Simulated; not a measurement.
# ZrO2: element swaps in one structure, part 2 of 4

Aim: put other elements on the sites of ZrO2 (Zr → Pb; Zr → Sn), relax each crystal within the symmetry of the start, and see how size, gap and stability follow.

DFT PBE, scalar-relativistic, plane waves, PAW. Earlier steps stand in the parts before.

## 5. Coarse relaxation (PbO2)

File input.yaml:

```yaml
crystal:
  lattice:
    - [0.0, 2.4013476768, 2.4013476768]
    - [2.4013476768, 0.0, 2.4013476768]
    - [2.4013476768, 2.4013476768, 0.0]
  atoms:
    - { symbol: Pb, position: [0.0, 0.0, 0.0] }
    - { symbol: O, position: [0.25, 0.25, 0.25] }
    - { symbol: O, position: [0.75, 0.75, 0.75] }
basis:
  ecutwfc: 420
kpoints:
  mp_grid: { grid: [8, 8, 8] }
hamiltonian:
  xc: pbe
scf:
  occupations: { method: gaussian, width: 0.1 }
output:
  forces: true
  stress: true
  eigenvalues: true
relax:
  adjacent_minimum: "off"
  f_tol: 0.05
  max_steps: 60
  cell: { stress_tol: 0.5 }
```

Command:

```console
$ dft run input.yaml --threads 1 --pin off --max-ram 2560MiB --backend cpu --events-out ev --progress --plain --runs-dir out
```

The program printed:

```text
Warning: RAYON_NUM_THREADS=1 ignored (pool sized by the plan → 1); use --threads N
[... 9 set-up lines as earlier in the session ...]
Crystal: 3 atoms, lattice volume = 27.695 Å³
Basis set: ecut = 420 eV, 537 PW (Γ), exchange–correlation on 48×48×48 points (8 copies of the dense FFT grid, shifted against one another)
Bands: 17, of which v1, the nominal top of the filled ones, is band 13 counted from 1 (12 counted from 0)
[... 1 set-up line as earlier in the session ...]
Space group: Fm-3m (ITA 225), of the structure as read, at distance tolerance 3.0e-5 Å
k-points: 29 of 512
Non-local potential: Pb, projectors of the file, l = 0: 2, l = 1: 2, l = 2: 2, l = 3: 2
[... 2 set-up lines as earlier in the session ...]
PAW one-centre angular grid: Pb, 590 points (default); XC on 64 Gauss nodes
[... 1 set-up line as earlier in the session ...]
Initial density: superposition of atomic densities (neutral atoms: chi_scale 0, normalization atom), corrected by the library's trained network
[... 2 set-up lines as earlier in the session ...]
SCF iter   1: F=—  HF=-13035.438144 eV  |F-HF|=—  |Δ(HF+E_count)|=         —  Δρ=5.95e-3  dr2=1.18e-2  ethr=1.77e-3  ⟨swp⟩=6.2  Hψ=2752  notcnv=0
preconditioner: auto → none  [insulator: Δε(μ)=0.624 eV  Ē_g=19.888 eV  σ=0.100 eV  W_gap=1.00  n_scr=14 (ndim 8)  ℏωp=36.0 eV  f_vac=0.027  D(μ)=0.00/eV (n_scr^D=0)  ε∞_Penn≈4.3]
SCF iter   2: F=—  HF=-13035.432080 eV  |F-HF|=—  |Δ(HF+E_count)|=   6.06e-3  Δρ=2.98e-3  dr2=1.34e-3  ethr=4.53e-5  ⟨swp⟩=3.2  Hψ=1383  notcnv=0
SCF iter   3: F=—  HF=-13035.431891 eV  |F-HF|=—  |Δ(HF+E_count)|=   1.89e-4  Δρ=7.47e-4  dr2=6.89e-5  ethr=5.14e-6  ⟨swp⟩=2.8  Hψ=863  notcnv=0
SCF iter   4: F=—  HF=-13035.432040 eV  |F-HF|=—  |Δ(HF+E_count)|=   1.50e-4  Δρ=3.30e-4  dr2=1.01e-5  ethr=2.65e-7  ⟨swp⟩=2.8  Hψ=972  notcnv=0
iter 5 did not close the SCF: its close was put off for the readings that it lacked (scf_convergence_deferred on its scf_iter line)
SCF iter   5: F=-13035.432058 eV  HF=-13035.432058 eV  |F-HF|=9.77e-8  |Δ(HF+E_count)|=   1.76e-5  Δρ=2.45e-5  dr2=7.19e-8  ethr=3.89e-8  ⟨swp⟩=2.4  Hψ=927  notcnv=0
SCF iter   6: F=-13035.432058 eV  HF=-13035.432058 eV  |F-HF|=5.78e-9  |Δ(HF+E_count)|=   9.26e-8  Δρ=6.16e-6  dr2=6.84e-9  ethr=2.76e-10  ⟨swp⟩=6.2  Hψ=2910  notcnv=0
SCF 1 converged in 6 iterations: F = -13035.432058 eV  dr2 = 6.84e-9
relax step   1: F+E_penalty+E_count = -13035.43205793 eV  Δ(F+E_penalty+E_count) = +0.000e0 eV  max|allowed force component| = 3.855e-18 eV/Å  Δτ_max = 0.0000 Å  P = +114.139 GPa  Ω = 27.695 Å³  (6 SCF iters, dr2 threshold 1.00e-7 eV, accepted)
Crystal: 3 atoms, lattice volume = 31.946 Å³
Basis set: ecut = 420 eV, 609 PW (Γ), exchange–correlation on 48×48×48 points (8 copies of the dense FFT grid, shifted against one another)
Initial density: handed on by an earlier stage of this run
Initial wavefunctions: those handed on with the density
iter 1 solved again at ethr=1.83e-3 eV; its pass at ethr=3.10e-3 eV (dr2=4.76e-1 eV) is discarded
SCF iter   1: F=—  HF=-13037.578528 eV  |F-HF|=—  |Δ(HF+E_count)|=         —  Δρ=4.33e-2  dr2=4.77e-1  ethr=1.83e-3  ⟨swp⟩=1.1  Hψ=3533  notcnv=0
preconditioner: auto → none  [insulator: Δε(μ)=0.560 eV  Ē_g=18.421 eV  σ=0.100 eV  W_gap=0.85  n_scr=14 (ndim 8)  ℏωp=33.5 eV  f_vac=0.057  D(μ)=0.09/eV (n_scr^D=0)  ε∞_Penn≈4.3]
SCF iter   2: F=—  HF=-13037.455552 eV  |F-HF|=—  |Δ(HF+E_count)|=   1.23e-1  Δρ=1.77e-2  dr2=6.66e-2  ethr=1.83e-3  ⟨swp⟩=2.8  Hψ=1034  notcnv=0
SCF iter   3: F=—  HF=-13037.436104 eV  |F-HF|=—  |Δ(HF+E_count)|=   1.94e-2  Δρ=3.61e-3  dr2=3.73e-3  ethr=2.56e-4  ⟨swp⟩=2.9  Hψ=1182  notcnv=0
SCF iter   4: F=—  HF=-13037.436499 eV  |F-HF|=—  |Δ(HF+E_count)|=   3.96e-4  Δρ=1.26e-3  dr2=2.78e-4  ethr=1.43e-5  ⟨swp⟩=2.7  Hψ=857  notcnv=0
SCF iter   5: F=—  HF=-13037.436764 eV  |F-HF|=—  |Δ(HF+E_count)|=   2.64e-4  Δρ=1.10e-4  dr2=3.08e-6  ethr=1.07e-6  ⟨swp⟩=2.6  Hψ=863  notcnv=0
SCF iter   6: F=-13037.436766 eV  HF=-13037.436766 eV  |F-HF|=1.60e-9  |Δ(HF+E_count)|=   2.09e-6  Δρ=1.67e-5  dr2=4.07e-8  ethr=1.15e-9  ⟨swp⟩=9.5  Hψ=2903  notcnv=0
SCF 2 converged in 6 iterations: F = -13037.436766 eV  dr2 = 4.07e-8
relax step   2: F+E_penalty+E_count = -13037.43676579 eV  Δ(F+E_penalty+E_count) = -2.005e0 eV  max|allowed force component| = 8.172e-17 eV/Å  Δτ_max = 0.0000 Å  P = +45.695 GPa  Ω = 31.946 Å³  energy of the carried Pulay correction = -1.875e-2 eV  (6 SCF iters, dr2 threshold 3.00e-7 eV, accepted)
Crystal: 3 atoms, lattice volume = 35.580 Å³
Basis set: ecut = 420 eV, 725 PW (Γ), exchange–correlation on 48×48×48 points (8 copies of the dense FFT grid, shifted against one another)
iter 1 solved again at ethr=8.60e-4 eV; its pass at ethr=3.10e-3 eV (dr2=2.24e-1 eV) is discarded
SCF iter   1: F=—  HF=-13038.116278 eV  |F-HF|=—  |Δ(HF+E_count)|=         —  Δρ=2.75e-2  dr2=2.23e-1  ethr=8.60e-4  ⟨swp⟩=1.1  Hψ=3400  notcnv=0
preconditioner: auto → Kerker (q_TF=auto, 2.589 Å⁻¹)  [metal: Δε(μ)=0.090 eV  Ē_g=17.492 eV  σ=0.100 eV  W_gap=0.46  n_scr=14 (ndim 8)  ℏωp=31.7 eV  f_vac=0.058  D(μ)=0.38/eV (n_scr^D=0)]
SCF iter   2: F=—  HF=-13038.055533 eV  |F-HF|=—  |Δ(HF+E_count)|=   6.07e-2  Δρ=7.69e-3  dr2=1.91e-2  ethr=8.58e-4  ⟨swp⟩=2.2  Hψ=761  notcnv=0
preconditioner: auto → none  [insulator: Δε(μ)=0.204 eV  Ē_g=17.523 eV  σ=0.100 eV  W_gap=0.80  n_scr=14 (ndim 8)  ℏωp=31.7 eV  f_vac=0.058  D(μ)=0.16/eV (n_scr^D=0)  ε∞_Penn≈4.3]
SCF iter   3: F=—  HF=-13038.053776 eV  |F-HF|=—  |Δ(HF+E_count)|=   1.76e-3  Δρ=2.39e-3  dr2=2.21e-3  ethr=7.34e-5  ⟨swp⟩=2.5  Hψ=995  notcnv=0
SCF iter   4: F=—  HF=-13038.054382 eV  |F-HF|=—  |Δ(HF+E_count)|=   6.06e-4  Δρ=1.06e-3  dr2=2.42e-4  ethr=8.50e-6  ⟨swp⟩=2.0  Hψ=686  notcnv=0
SCF iter   5: F=—  HF=-13038.054544 eV  |F-HF|=—  |Δ(HF+E_count)|=   1.62e-4  Δρ=9.21e-5  dr2=1.73e-6  ethr=9.29e-7  ⟨swp⟩=2.8  Hψ=901  notcnv=0
SCF iter   6: F=-13038.054547 eV  HF=-13038.054547 eV  |F-HF|=3.09e-8  |Δ(HF+E_count)|=   3.45e-6  Δρ=1.03e-5  dr2=2.48e-8  ethr=1.15e-9  ⟨swp⟩=8.3  Hψ=2610  notcnv=0
SCF 3 converged in 6 iterations: F = -13038.054547 eV  dr2 = 2.48e-8
relax step   3: F+E_penalty+E_count = -13038.05454701 eV  Δ(F+E_penalty+E_count) = -6.178e-1 eV  max|allowed force component| = 8.327e-17 eV/Å  Δτ_max = 0.0000 Å  P = +12.682 GPa  Ω = 35.580 Å³  energy of the carried Pulay correction = -3.280e-2 eV  (6 SCF iters, dr2 threshold 3.00e-7 eV, accepted)
[... 11 lines left out ...]
relax step   4: F+E_penalty+E_count = -13038.12326178 eV  Δ(F+E_penalty+E_count) = -6.871e-2 eV  max|allowed force component| = 9.252e-17 eV/Å  Δτ_max = 0.0000 Å  P = +2.372 GPa  Ω = 37.205 Å³  energy of the carried Pulay correction = -3.857e-2 eV  (7 SCF iters, dr2 threshold 3.00e-7 eV, accepted)
[... 10 lines left out ...]
relax step   5: F+E_penalty+E_count = -13038.12488139 eV  Δ(F+E_penalty+E_count) = -1.620e-3 eV  max|allowed force component| = 1.149e-16 eV/Å  Δτ_max = 0.0000 Å  P = -0.051 GPa  Ω = 37.638 Å³  energy of the carried Pulay correction = -4.007e-2 eV  (6 SCF iters, dr2 threshold 3.00e-7 eV, accepted)
[... 12 lines left out ...]
relax step   6: F+E_penalty+E_count = -13038.35549677 eV  Δ(F+E_penalty+E_count) = -2.306e-1 eV  max|allowed force component| = 9.175e-17 eV/Å  Δτ_max = 0.0000 Å  P = +7.361 GPa  Ω = 37.638 Å³  stress off target by 7.36e0 GPa  SCF on the basis re-selected at this cell (its energy is not comparable with the rows above)  (7 SCF iters)
[... 13 lines left out ...]
relax step   7: F+E_penalty+E_count = -13038.38828781 eV  Δ(F+E_penalty+E_count) = -3.279e-2 eV  max|allowed force component| = 8.635e-17 eV/Å  Δτ_max = 0.0000 Å  P = +1.801 GPa  Ω = 39.048 Å³  energy of the carried Pulay correction = -6.707e-3 eV  (7 SCF iters, dr2 threshold 3.00e-7 eV, accepted)
[... 10 lines left out ...]
relax step   8: F+E_penalty+E_count = -13038.38817348 eV  Δ(F+E_penalty+E_count) = +1.143e-4 eV  max|allowed force component| = 9.869e-17 eV/Å  Δτ_max = 0.0000 Å  P = -0.006 GPa  Ω = 39.572 Å³  energy of the carried Pulay correction = -9.725e-3 eV  (6 SCF iters, dr2 threshold 3.00e-7 eV, accepted)
iter 1 solved again at ethr=2.35e-7 eV; its pass at ethr=3.10e-3 eV (dr2=6.11e-5 eV) is discarded
SCF iter   1: F=—  HF=-13038.398370 eV  |F-HF|=—  |Δ(HF+E_count)|=         —  Δρ=5.40e-4  dr2=1.79e-5  ethr=2.35e-7  ⟨swp⟩=3.1  Hψ=3981  notcnv=0
preconditioner: auto → Kerker (q_TF=auto, 2.544 Å⁻¹)  [metal: Δε(μ)=0.054 eV  Ē_g=16.686 eV  σ=0.100 eV  W_gap=0.29  n_scr=14 (ndim 8)  ℏωp=30.1 eV  f_vac=0.061  D(μ)=0.79/eV (n_scr^D=0)]
SCF iter   2: F=—  HF=-13038.398506 eV  |F-HF|=—  |Δ(HF+E_count)|=   1.36e-4  Δρ=2.56e-4  dr2=3.78e-6  ethr=6.88e-8  ⟨swp⟩=2.3  Hψ=771  notcnv=0
SCF iter   3: F=—  HF=-13038.398545 eV  |F-HF|=—  |Δ(HF+E_count)|=   3.92e-5  Δρ=8.39e-5  dr2=3.72e-7  ethr=1.45e-8  ⟨swp⟩=2.6  Hψ=893  notcnv=0
SCF iter   4: F=—  HF=-13038.398550 eV  |F-HF|=—  |Δ(HF+E_count)|=   5.11e-6  Δρ=4.93e-6  dr2=7.36e-9  ethr=1.43e-9  ⟨swp⟩=2.0  Hψ=868  notcnv=0
SCF iter   5: F=-13038.398550 eV  HF=-13038.398550 eV  |F-HF|=2.31e-9  |Δ(HF+E_count)|=   1.66e-8  Δρ=1.33e-6  dr2=1.25e-9  ethr=1.15e-11  ⟨swp⟩=6.0  Hψ=2272  notcnv=0
SCF 9 converged in 5 iterations: F = -13038.398550 eV  dr2 = 1.25e-9
relax step   9: F+E_penalty+E_count = -13038.39855015 eV  Δ(F+E_penalty+E_count) = -1.038e-2 eV  max|allowed force component| = 8.789e-17 eV/Å  Δτ_max = 0.0000 Å  P = +0.055 GPa  Ω = 39.572 Å³  stress off target by 5.54e-2 GPa  SCF on the basis re-selected at this cell (its energy is not comparable with the rows above)  (5 SCF iters)
basis re-selected at this cell: Δ(F+E_penalty+E_count) = -1.038e-2 eV, ΔP = +0.062 GPa vs the last step (what re-selecting the basis moved, of the pressure what is left beyond the Pulay correction that the steps carried, after the strain that the cell walked since its last selection, with what the two solves' SCF thresholds leave and, on support functions, any second-order correction that the steps lacked; it is no measure of the basis error at this ecutwfc). This SCF's stress stands 5.54e-2 GPa from its target on what of the cell is left free (relax.cell.stress_tol is 5.00e-1 GPa) and its largest allowed force component is 8.79e-17 eV/Å (relax.f_tol is 5.00e-2 eV/Å): within both
SCF converged after 5 iterations
Free energy (F): -13038.398550 eV
Harris-Foulkes:  -13038.398550 eV  (|F-HF|=2.31e-9)
Internal energy: -13038.394597 eV  (E = F + TS)
E sigma→0 (E₀):  -13038.396573 eV
Entropy (-TS):   -0.003953 eV (-1.318 meV/atom)
Fermi energy:    9.549557 eV
--- Per-component energies (eV) ---
  E_band       = -6.685534
  E_kinetic    = 638.456105
  E_local      = -1509.696759  (includes V_loc(G=0)·N_el)
  E_nonlocal   = 451.305641
  E_hartree    = 575.405445
  E_xc         = -363.405020
  E_vxc        = -315.156582  (∫ρ·V_xc dr)
  E_paw        = -10731.964058  (= ΣΔE_a)
  E_vpaw       = -422.410839  (= ΣTr[D̂ρ^β])
  E_aug_tail   = 0.004848  (compensation charges beyond the density's cutoff)
  E_ewald      = -2098.500800
  E_smearing   = -0.003953  (= −TS)
  E_closure    = 0.000000  (closes the sum)
  Σ components = -13038.398550   (vs F -13038.398550, Δ=0.00e0)
--- Forces (eV/Å), atoms counted from 1 ---
  atom   1  Pb    -0.00000000     0.00000000     0.00000000
  atom   2  O      0.00000000    -0.00000000    -0.00000000
  atom   3  O     -0.00000000     0.00000000     0.00000000
  max |Σ_I F_I| component: 1.39e-17 eV/Å
--- Stress (GPa, compression-positive) ---
        0.055405       0.000000      -0.000000
        0.000000       0.055405       0.000000
       -0.000000       0.000000       0.055405
  P = ⅓ Tr σ = 0.0554 GPa (0.554 kbar)
--- Band table (eV; the first three rows and the last of 29) ---
  k-point 0: bands = ["-8.8920", "-6.1058", "-6.0854", "-6.0854", "-6.0854", "-5.8559", "-5.8559", "6.8509", "7.6250", "7.6250", "7.6250", "8.3886", "8.3886", "8.3886", "16.5831", "16.5831", "16.5831"]
  k-point 1: bands = ["-8.7691", "-6.7583", "-6.0674", "-6.0674", "-5.8569", "-5.8569", "-5.4186", "5.7602", "7.3678", "7.4957", "7.4957", "8.3631", "8.3631", "9.5363", "16.2890", "16.8992", "16.8992"]
  k-point 2: bands = ["-8.4780", "-7.2333", "-6.0334", "-6.0334", "-5.8489", "-5.8489", "-4.9125", "4.3514", "6.9297", "7.2090", "7.2090", "8.2914", "8.2914", "10.8987", "16.1709", "17.7116", "17.7116"]
  k-point 28: bands = ["-7.8803", "-7.8803", "-5.9278", "-5.8361", "-5.8358", "-4.9444", "-4.9444", "1.5656", "4.8478", "7.0332", "7.0332", "9.1981", "9.5927", "11.8149", "18.0811", "18.0811", "18.7952"]
--- Relaxed structure (7 steps of the walk, 7 accepted, 2 SCFs on fresh bases) ---
  F+E_penalty+E_count = -13038.39855015 eV   max|allowed force component| = 8.789e-17 eV/Å   (the final SCF, on the basis selected at the relaxed cell)
  cell:  # Å, volume = 39.5719 Å³
    - [1.388488677795979e-33, 2.7047002811298317, 2.7047002811298313]
    - [2.7047002811298313, 4.6367887511030554e-33, 2.7047002811298313]
    - [2.7047002811298313, 2.7047002811298317, -1.6177806204443496e-33]
  atoms:
    - { symbol: Pb, position: [-1.1629296525203158e-33, 1.2050148401968321e-33, 5.031077067731118e-34] }
    - { symbol: O, position: [0.25, 0.24999999999999994, 0.25] }
    - { symbol: O, position: [0.7499999999999999, 0.7499999999999997, 0.7499999999999998] }
```

It took 9.4 s on 1 thread of Intel Xeon Platinum 8488C (Sapphire Rapids), shared host; peak memory 0.38 GiB.

Relaxation path:

| step | energy from step 1 (eV/cell) | largest force component (eV/Å) | pressure (GPa) | volume (Å³) |
| --- | --- | --- | --- | --- |
| 1 | 0.0000 | 0.0000 | 114.14 | 27.69 |
| 2 | -2.0047 | 0.0000 | 45.70 | 31.95 |
| 3 | -2.6225 | 0.0000 | 12.68 | 35.58 |
| 4 | -2.6912 | 0.0000 | 2.37 | 37.20 |
| 5 | -2.6928 | 0.0000 | -0.05 | 37.64 |
| 6 | -2.9234 | 0.0000 | 7.36 | 37.64 |
| 7 | -2.9562 | 0.0000 | 1.80 | 39.05 |
| 8 | -2.9561 | 0.0000 | -0.01 | 39.57 |
| 9 | -2.9665 | 0.0000 | 0.06 | 39.57 |

Step 1 is the start. Steps 6, 9 each repeat the geometry before them on a plane-wave basis chosen anew, so the energy can jump there without any move.

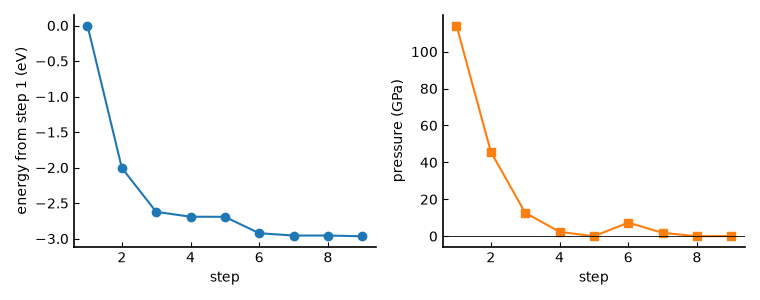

Energy and pressure along the relaxation.

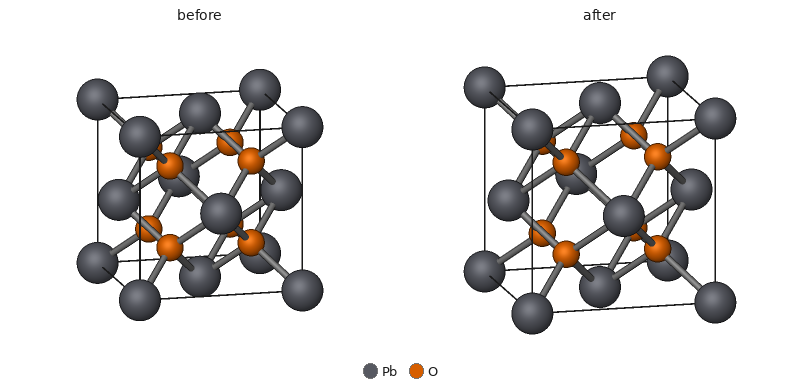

The structure before (left) and after (right) the relaxation, drawn at the same scale.

Lengths and angles in the start's conventional setting:

|  | before | after | change |
| --- | --- | --- | --- |
| a (Å) | 4.803 | 5.409 | +12.6 % |
| b (Å) | 4.803 | 5.409 | +12.6 % |
| c (Å) | 4.803 | 5.409 | +12.6 % |
| volume (Å³/atom) | 9.23 | 13.19 | +42.9 % |
| shortest distance (Å) | 2.080 | 2.342 | +12.6 % |
| space group (0.01 Å) | Fm-3m | Fm-3m | same |

Forces and stress were held to the start's 48 operations: a distortion of lower symmetry was not tested.

## 6. Relaxing cell and atoms (PbO2)

File input.yaml:

```yaml
crystal:
  lattice:
    - [0.0, 2.7047002811, 2.7047002811]
    - [2.7047002811, 0.0, 2.7047002811]
    - [2.7047002811, 2.7047002811, 0.0]
  atoms:
    - { symbol: Pb, position: [0.0, 0.0, 0.0] }
    - { symbol: O, position: [0.25, 0.25, 0.25] }
    - { symbol: O, position: [0.75, 0.75, 0.75] }
basis:
  ecutwfc: 420
kpoints:
  mp_grid: { grid: [14, 14, 14] }
hamiltonian:
  xc: pbe
scf:
  occupations: { method: gaussian, width: 0.1 }
output:
  forces: true
  stress: true
  eigenvalues: true
relax:
  adjacent_minimum: "off"
  f_tol: 0.01
  max_steps: 60
  cell: { stress_tol: 0.1 }
```

Command:

```console
$ dft run input.yaml --threads 1 --pin off --max-ram 2560MiB --backend cpu --events-out ev --progress --plain --runs-dir out
```

The program printed, shortened:

```text
Warning: RAYON_NUM_THREADS=1 ignored (pool sized by the plan → 1); use --threads N
[...]
[... 4 set-up lines as earlier in the session ...]
[...]
Crystal: 3 atoms, lattice volume = 39.572 Å³
[...]
--- Relaxed structure (1 steps of the walk, 1 accepted, 1 SCFs on fresh bases) ---
  F+E_penalty+E_count = -13038.40016235 eV   max|allowed force component| = 1.542e-17 eV/Å   (the final SCF, on the basis selected at the relaxed cell)
  cell:  # Å, volume = 39.5719 Å³
    - [0.0, 2.7047002811, 2.7047002811]
    - [2.7047002811, 0.0, 2.7047002811]
    - [2.7047002811, 2.7047002811, 0.0]
  atoms:
    - { symbol: Pb, position: [0.0, 0.0, 0.0] }
    - { symbol: O, position: [0.25, 0.25, 0.25] }
    - { symbol: O, position: [0.7500000000000001, 0.7500000000000001, 0.7500000000000001] }
```

Run time: 6.1 s. Hardware: 1 thread of Intel Xeon Platinum 8488C (Sapphire Rapids), shared host; peak memory 0.43 GiB.

Relaxation path:

```csv
step,energy from step 1 (eV/cell),largest force component (eV/Å),pressure (GPa),volume (Å³)
1,0.0000,0.0000,-0.09,39.57
2,0.0000,0.0000,-0.09,39.57
```

Step 1 is the start. Step 2 repeats the geometry before it on a plane-wave basis chosen anew for that cell, so its energy need not be comparable with the rows above.

Lengths and angles in the start's conventional setting:

|  | before | after | change |
| --- | --- | --- | --- |
| a (Å) | 5.409 | 5.409 | 0.0 % |
| b (Å) | 5.409 | 5.409 | 0.0 % |
| c (Å) | 5.409 | 5.409 | 0.0 % |
| volume (Å³/atom) | 13.19 | 13.19 | 0.0 % |
| shortest distance (Å) | 2.342 | 2.342 | 0.0 % |
| space group (0.01 Å) | Fm-3m | Fm-3m | same |

The run keeps the 48 symmetry operations of the start, so it could not have lowered the symmetry.

## 7. The same system, input altered

Changes to input.yaml since step 6:

```diff
@@ -17,10 +17,7 @@
   occupations: { method: gaussian, width: 0.1 }
+  convergence: { dr2_threshold: 1.0e-16 }
+  max_iter: 50
 output:
   forces: true
+  eigenvalues: true
   stress: true
-  eigenvalues: true
-relax:
-  adjacent_minimum: "off"
-  f_tol: 0.01
-  max_steps: 60
-  cell: { stress_tol: 0.1 }
```

Command:

```console
$ dft run input.yaml --threads 1 --pin off --max-ram 2560MiB --backend cpu --events-out ev --progress --plain --runs-dir out
```

The program printed, shortened:

```text
Warning: RAYON_NUM_THREADS=1 ignored (pool sized by the plan → 1); use --threads N
[...]
[... 4 set-up lines as earlier in the session ...]
[...]
Crystal: 3 atoms, lattice volume = 39.572 Å³
[...]
  atom   3  O     -0.00000000     0.00000000    -0.00000000
[...]
--- Stress (GPa, compression-positive) ---
       -0.092252       0.000000      -0.000000
        0.000000      -0.092252       0.000000
       -0.000000      -0.000000      -0.092252
  P = ⅓ Tr σ = -0.0923 GPa (-0.923 kbar)
--- Band table (eV; the first three rows and the last of 104) ---
  k-point 0: bands = ["-8.8890", "-6.1015", "-6.0900", "-6.0900", "-6.0900", "-5.8610", "-5.8610", "6.8501", "7.6282", "7.6282", "7.6282", "8.3921", "8.3921", "8.3921", "16.5822", "16.5822", "16.5822"]
[...]
```

Run time: 4.6 s. Hardware: 1 thread of Intel Xeon Platinum 8488C (Sapphire Rapids), shared host; peak memory 0.37 GiB.

## 8. Can this result be trusted?

The run converged and reported no error. Convergence says nothing about whether the input makes sense.

The suspect setting: scf.convergence.dr2_threshold is 1.0e-16. The risk: threshold needlessly tight. Here it did no harm, as the sound run's energy shows (within 1 meV an atom).

The way back: delete scf.convergence.dr2_threshold (the default then holds).

| run | ending | energy change | pressure (GPa) | gap (eV) | force (eV/Å) | cycles | time |
| --- | --- | --- | --- | --- | --- | --- | --- |
| step 6 | converged | 0 | -0.1 | 0.00 | 0.00 | - | 6.1 s |
| altered | converged | 0.0 meV/atom | -0.1 | 0.00 | 0.00 | 13 | 4.6 s |

Same state: the changed convergence setting leaves the energy within 0.5 meV/atom.

## 9. Swap Zr → Sn

The start of SnO2: fractional positions of relaxed ZrO2, cell scaled by 0.924, a guess from tabulated radii.

## 10. A first look at the start (SnO2)

File input.yaml:

```yaml
crystal:
  lattice:
    - [0.0, 2.3631764945, 2.3631764945]
    - [2.3631764945, 0.0, 2.3631764945]
    - [2.3631764945, 2.3631764945, 0.0]
  atoms:
    - { symbol: Sn, position: [0.0, 0.0, 0.0] }
    - { symbol: O, position: [0.25, 0.25, 0.25] }
    - { symbol: O, position: [0.75, 0.75, 0.75] }
basis:
  ecutwfc: 420
kpoints:
  mp_grid: { grid: [6, 6, 6] }
hamiltonian:
  xc: pbe
scf:
  occupations: { method: gaussian, width: 0.1 }
output:
  forces: true
  stress: true
  eigenvalues: true
```

Command:

```console
$ dft run input.yaml --threads 1 --pin off --max-ram 2560MiB --backend cpu --events-out ev --progress --plain --runs-dir out
```

The program printed, shortened:

```text
[...]
SCF converged after 6 iterations
Free energy (F): -7156.605829 eV
[...]
E sigma→0 (E₀):  -7156.605829 eV
Fermi energy:    17.306678 eV
[...]
--- Forces (eV/Å), atoms counted from 1 ---
  atom   1  Sn    -0.00000000    -0.00000000     0.00000000
  atom   2  O      0.00000000    -0.00000000     0.00000000
  atom   3  O     -0.00000000     0.00000000     0.00000000
[...]
--- Stress (GPa, compression-positive) ---
       86.920387       0.000000      -0.000000
       -0.000000      86.920387       0.000000
       -0.000000       0.000000      86.920387
  P = ⅓ Tr σ = 86.9204 GPa (869.204 kbar)
--- Band table (eV; the first three rows and the last of 16) ---
  k-point 0: bands = ["-5.9693", "-4.7240", "-4.7240", "-4.7240", "-4.3148", "-4.3148", "-0.2245", "12.4499", "12.4499", "12.4499", "14.1120", "14.1120", "14.1120", "18.6245", "23.8041", "23.8041", "23.8041"]
[...]
```

Run time: 0.65 s. Hardware: 1 thread of Intel Xeon Platinum 8488C (Sapphire Rapids), shared host; peak memory 0.33 GiB.

The probe gives pressure 86.9 GPa, largest force 0.00 eV/Å, gap on this mesh 2.64 eV. With stress or forces this large, a rough relaxation on a coarse mesh goes ahead of the careful one.

[end of part 2 of 4]
